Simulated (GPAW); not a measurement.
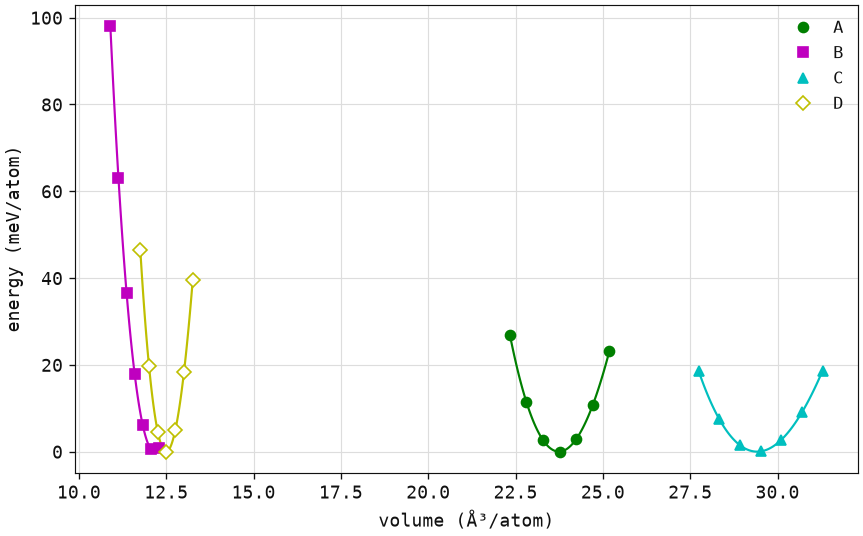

The picture above shows the energy against volume, with one curve for each compound, for Mo₂C, SiTe₂, Ti₂O and ZrS₂ (all in space group P-3m1 (No. 164)). The labels are replaced by letters.

Method: PAW DFT in plane waves, on a grid or in atomic orbitals, no spin polarisation; energies at scaled volumes of the given cell, shape and fractions fixed, counted from the fit's minimum, third-order Birch-Murnaghan fit (GPAW 26.7.0). Level: r2SCAN.

```csv
setting,value
occupations,Fermi–Dirac
smearing width,0.05 eV
potentials,GPAW PAW data sets (gpaw data 1.2.1)
```

> Which letter stands for which compound?

A: ZrS2; B: Ti2O; C: SiTe2; D: Mo2C.

Note: the fit and the printed pressures may not fully agree, or the minimum may lie near the end of the range; the atomic fractions, and in a volume scan the shape, are frozen while scaling, which makes layered, chain and framework solids too stiff.

Time and hardware: 4 timed runs behind this (r2SCAN equation of state; inputs of 3 atoms) took 2.3 to 13 min of wall time each, on 1 to 4 threads or MPI ranks of various Arm Neoverse and Intel Xeon processors. The hosts were shared with other jobs, which can slow a run.
